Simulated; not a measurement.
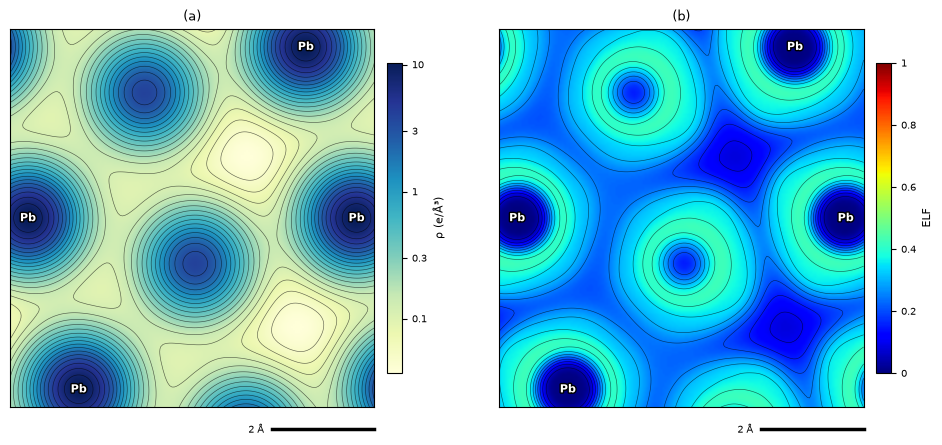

The picture shows: Pb. (a) valence pseudo-density; (b) ELF on the (110) plane of the conventional cell.

Space group C2/m; a cell that goes back to a database of computed crystals (as listed there, or changed since), not necessarily the ambient phase.

Method: Kohn-Sham DFT of a periodic cell, PBE, built-in PAW.

The density is the valence pseudo-density of a PAW calculation; it isn't the true density close to the nuclei.

```yaml
crystal:
  lattice:
    - [6.03643, 0.00000, 0.00000]
    - [0.00000, 3.47714, 0.00000]
    - [-2.10126, 0.00000, 6.05432]
  atoms:
    - { symbol: Pb, position: [0.40851, 0.50000, 0.72629] }
    - { symbol: Pb, position: [0.90851, 0.00000, 0.72629] }
    - { symbol: Pb, position: [0.09149, 0.00000, 0.27371] }
    - { symbol: Pb, position: [0.59149, 0.50000, 0.27371] }
```

What do the fields say about this system?

The plane passes through Pb nuclei. Atoms just off the plane (Pb, 0.5 Å away) can leave unmarked features too. Pb–Pb (3.48 Å): ρ is about 0.12 e/Å³ halfway; the ELF is about 0.20 at the midpoint: no localised pair shows between them. Between the atoms the lowest density in this plane is 0.04 e/Å³.

Does the calculation give a band gap?

It is metallic or semimetallic at this level of theory: no gap opens.

The PBE single point behind this (2 atoms in its input) took 3.3 s (wall time) on 2 threads of Arm Neoverse V2, with a peak memory of 0.39 GiB. Launch command: `dft run input.yaml --threads 2 --pin off --max-ram 5120MiB --backend cpu --events-out ev --progress --plain --runs-dir out`. The host was shared, and the program was a development build.
